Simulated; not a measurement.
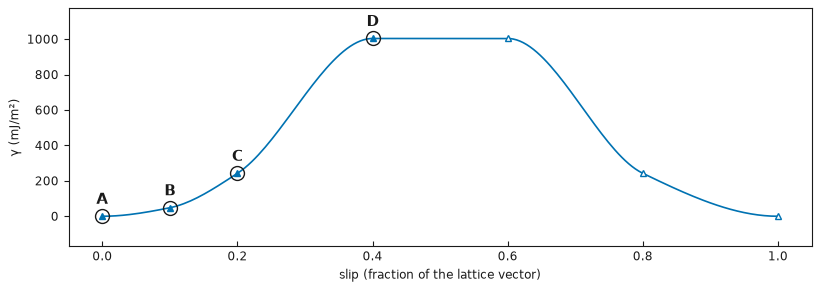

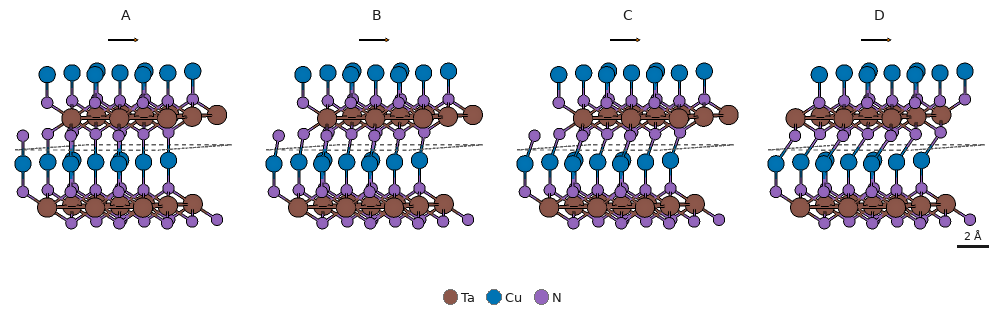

Energy scan for solid TaCuN2 (R-3m), in which the crystal above a cut along the (0 0 1) plane of the conventional cell (between a plane of Cu below and one of N above, 1.83 Å apart) is slid rigidly by fractions of an in-plane lattice vector 3.12 Å long (a generalised stacking fault). One cut stands in each cell, which starts 17.3 Å high; nothing is relaxed, and the dashed outline marks the cut, the arrow on top the direction of slip. The lettered frames are marked on the plot. Hollow markers are points alike by symmetry, not computed again. Style: ball-and-stick. Shown: the layers on both sides of the cut, from the side, nearly along the cut plane.

All numbers below come from DFT PBEsol, scalar-relativistic, plane waves, PAW. Settings: plane-wave cutoff 420 eV; k-point mesh 12 × 12 × 2; occupations gaussian; smearing width 0.03 eV; no spin polarisation. Energies (free energies at the smearing named) are counted from the relaxed crystal.

**What does the scan show?**

The curve starts and ends at zero, since a full lattice vector restores the crystal. Its highest computed point is 1004 mJ/m² at slip 0.40 and 0.60. The points are too sparse to place its extrema closely. Relaxation across the fault would lower the values.

Run times: 4 of the runs behind this (PBEsol single point; inputs of 12 atoms) took 18 s to 2 min of wall time each, on 2 threads of Arm Neoverse V1. Launch command: `dft run input.yaml --threads 2 --pin off --max-ram 5120MiB --backend cpu --events-out ev --progress --plain --runs-dir out`. The hosts were shared, so the times are rough. The program was a development build.
